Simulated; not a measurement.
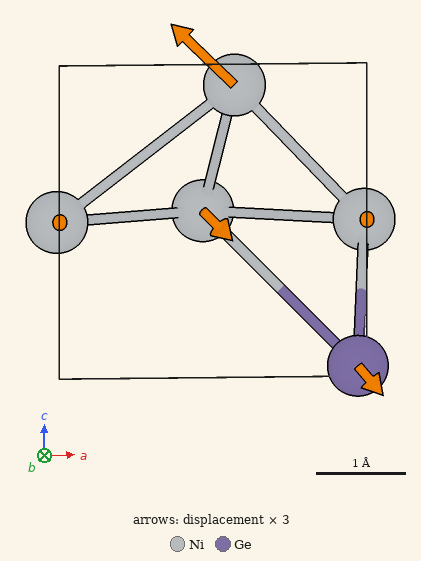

A relaxation of solid Ni3Ge (set up in P1). The starting structure is drawn; orange arrows show the displacements, magnified 3 times.

The picture is a ball-and-stick view of the cell of the calculation, seen along the b axis.

Case: all atoms moved at random, sigma 0.1 Å for each component, cell strained at random, sigma 0.01; relaxed back.

These are results of DFT PBEsol, scalar-relativistic, plane waves, PAW, not measurements.

Input file:
```yaml
crystal:
  lattice:
    - [3.4804849435, 0.0023052689, 0.0182458816]
    - [0.0023052689, 3.5370808491, 0.0128064826]
    - [0.0182458816, 0.0128064826, 3.5476601437]
  atoms:
    - { symbol: Ni, position: [0.4666205163, -0.0168451309, 0.5330781853] }
    - { symbol: Ni, position: [-0.008104755, 0.5159914828, 0.5005903081] }
    - { symbol: Ni, position: [0.5698244485, 0.4960489334, -0.0665348522] }
    - { symbol: Ge, position: [-0.0283402099, 0.0048047147, 0.0328663588] }
basis:
  ecutwfc: 420
kpoints:
  mp_grid: { grid: [10, 10, 10] }
hamiltonian:
  xc: pbesol
scf:
  occupations: { method: gaussian, width: 0.15 }
output:
  forces: true
  stress: true
  eigenvalues: true
relax:
  adjacent_minimum: "off"
  f_tol: 0.01
  max_steps: 80
```

Launched with:
```bash
dft run input.yaml --threads 2 --pin off --max-ram 5120MiB --backend cpu --events-out ev --progress --plain --runs-dir out
```

### What happened in the run?

Ni3 moves most: 0.34 Å along [−1 0 1]. Largest moves by element: Ni 0.34 Å, Ge 0.15 Å. The cell stays as it was. Some distances before and after: Ni2–Ni3 2.831 → 2.472 Å, Ni2–Ni3 (another image) 2.115 → 2.472 Å, Ni1–Ni3 2.806 → 2.496 Å, Ni3–Ge4 2.771 → 2.480 Å. Within 0.06 Å the space group is P1 at the start and C2/m at the end; at a tighter tolerance it can be lower. The energy falls by 251 meV per atom in 3 accepted moves (4 points after the start). The largest force component goes from 3.5 to 0.0028 eV/Å. 1 step only repeated the SCF at the same geometry. The run took 3 min on 2 threads of Arm Neoverse V2, on a shared host, peak memory 0.91 GiB.
